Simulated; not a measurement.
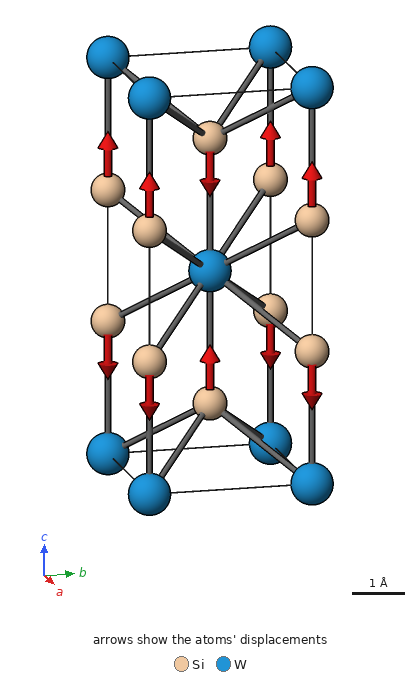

One vibrational mode of crystalline Si2W at the zone centre. The red arrows give the relative displacements of the atoms. A ball-and-stick model of the conventional cell (2 times the calculation's cell), seen slightly off an axis. Lengths and directions refer to the drawn axes.

All numbers below come from DFT PBE, scalar-relativistic, plane waves, PAW.

Input file:
```yaml
crystal:
  lattice:
    - [-1.6143511925, 1.6143511925, 3.936884937]
    - [1.6143511925, -1.6143511925, 3.936884937]
    - [1.6143511925, 1.6143511925, -3.936884937]
  atoms:
    - { symbol: Si, position: [0.33444006, 0.33444006, 0.0] }
    - { symbol: Si, position: [0.66555994, 0.66555994, 0.0] }
    - { symbol: W, position: [0.0, 0.0, 0.0] }
basis:
  ecutwfc: 420
kpoints:
  mp_grid: { grid: [20, 20, 20] }
hamiltonian:
  xc: pbe
scf:
  occupations: { method: fermi_dirac, width: 0.15 }
output:
  eigenvalues: true
phonons:
  method: dfpt
  eigenvectors: true
```

Run as
```bash
dft run input.yaml --threads 1 --pin off --max-ram 2560MiB --backend cpu --events-out ev --progress --plain --runs-dir out
```

The frequencies depend somewhat on the k-mesh and the smearing.

Question: What mode is this, and where does it lie in the spectrum?

Answer: This is the A₁g mode at 432 cm⁻¹, the highest optical level, Raman-active by symmetry. The W atoms stay at rest; all motion is along c; atoms of one kind move against one another, with no net shift of their sublattice; it stretches the shortest Si–W bonds (2.63 Å).

The PBE phonon run behind this took 4.1 min of wall time on one thread of AMD EPYC 9R45 (Zen 5), with a peak memory of 1.9 GiB. The host was shared, and the program was a development build.
